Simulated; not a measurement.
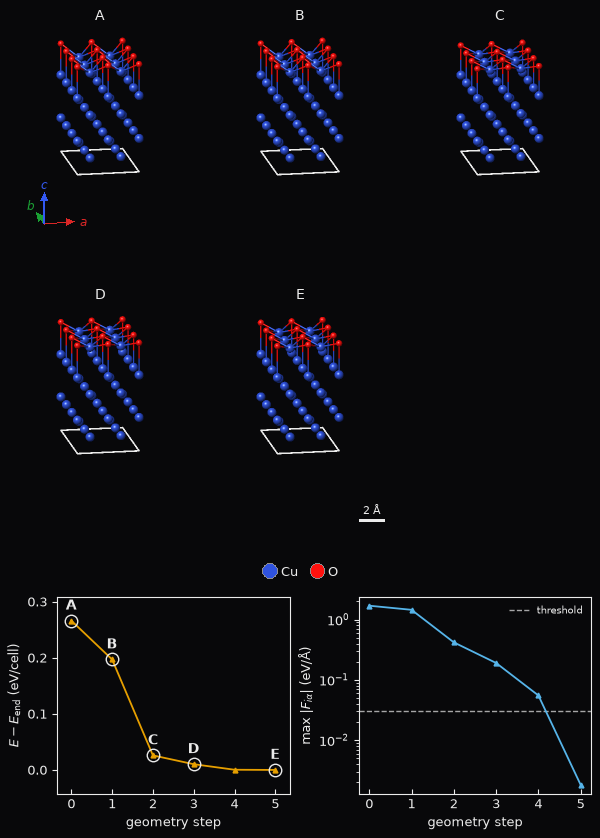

Frames of a constrained relaxation of a slab of composition Cu5O (cut from the Fm-3m phase), marked on the history of the run. Style: ball-and-stick. Shown: the 2 × 3 repeat of the cell, outlined in the plane, without the vacuum, slightly off an axis.

Case: O put over a Cu atom of a lower plane. The slab is the (1 0 0) face of Cu with O on it. 2 atoms are held fixed.

All numbers below come from an electronic-structure code, DFT PBEsol, scalar-relativistic, plane waves, PAW. (plane-wave cutoff 420 eV; k-point mesh 11 × 11 × 1; occupations gaussian; smearing width 0.1 eV; no spin polarisation; dipole correction; atoms relaxed in a fixed cell; force threshold 0.03 eV/Å; at most 70 steps)

Describe the path.

A Cu atom moves most: 0.31 Å along the normal (+c). By element the largest moves are Cu 0.31 Å, O 0.01 Å. The cell doesn't change. Some distances before and after: Cu–Cu 2.479 → 2.721 Å, Cu–O 1.987 → 1.866 Å, Cu–Cu 2.523 → 2.502 Å, Cu–O 2.604 → 2.611 Å. Bond angles that change, for instance: O–Cu–O 127.4° → 145.4°, Cu–O–Cu 127.4° → 145.4°, O–Cu–O 78.7° → 84.9°. The energy falls by 0.266 eV per cell of the calculation in 5 geometry steps. The largest force component left free by the constraints goes from 1.7 to 0.0018 eV/Å. From step 0 to 1: a Cu atom moves most (0.04 Å), energy −69.2 meV per cell of the calculation. From step 1 to 2: a Cu atom moves most (0.20 Å), energy −0.171 eV per cell of the calculation. From step 2 to 3: the O atom moves most (0.19 Å), energy −15.7 meV per cell of the calculation. From step 3 to 5: a Cu atom moves most (0.08 Å), energy −10.2 meV per cell of the calculation.

```csv
step,"E − E(0), meV/atom","largest force component, eV/Å"
0,0.00,1.6999
1,-11.54,1.4528
2,-40.05,0.4195
3,-42.66,0.1908
4,-44.31,0.0552
5,-44.37,0.0018
```

Limits of the set-up: the cell has an odd number of electrons but was run without spin polarisation; the periodic images lie only 2.5 Å apart, so the values are limited by the cell's size.

The PBEsol relaxation behind this (6 atoms in its input) took 1.8 min of wall time on one thread of Intel Xeon 6975P-C (Granite Rapids), with a peak memory of 0.51 GiB. The command was `dft run input.yaml --threads 1 --pin off --max-ram 2560MiB --backend cpu --events-out ev --progress --plain --runs-dir out`. The host was shared, so the time is rough. The program was a development build.
